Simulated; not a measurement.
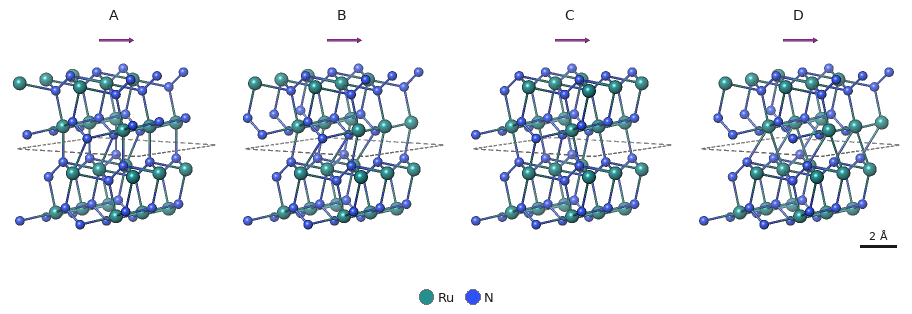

A crystal of RuN$_{2}$ (Pnnm): the crystal above a cut along the (0 1 0) plane of the conventional cell (between a plane of N below and one of N above, 1.56 Å apart) is slid rigidly by fractions of an in-plane lattice vector 4.91 Å long (a generalised stacking fault). One cut stands in each cell, which starts 9.8 Å high; nothing is relaxed, and the dashed outline marks the cut, the arrow on top the direction of slip. Style: ball-and-stick. Shown: the layers on both sides of the cut, from the side, nearly along the cut plane.

Level of theory: DFT PBE, scalar-relativistic, plane waves, PAW. (plane-wave cutoff 420 eV; k-point mesh 17 × 11 × 5; occupations gaussian; smearing width 0.15 eV; no spin polarisation). Energies (free energies at the smearing named) are counted from the relaxed crystal.

> Order these geometries by energy, lowest first.

Lowest first: C (the slip 0.00, 0 mJ/m²), A (the slip 0.083, 494 mJ/m²), B (the slip 0.167, 1721 mJ/m²), D (the slip 0.333, 4624 mJ/m²). Over the whole scan: the curve starts and ends at zero, since a full lattice vector restores the crystal. Its highest computed point is 4624 mJ/m² at slip 0.333 and 0.667. The points are too sparse to place its extrema closely. Relaxation across the fault would lower the values.

Timing: 4 of the runs behind this (PBE single point; inputs of 12 atoms) needed 41 s to 2.5 min of wall time each, on 2 threads of Arm Neoverse V1. Launch command: `dft run input.yaml --threads 2 --pin off --max-ram 5120MiB --backend cpu --events-out ev --progress --plain --runs-dir out`. The hosts were shared, and the program was a development build.
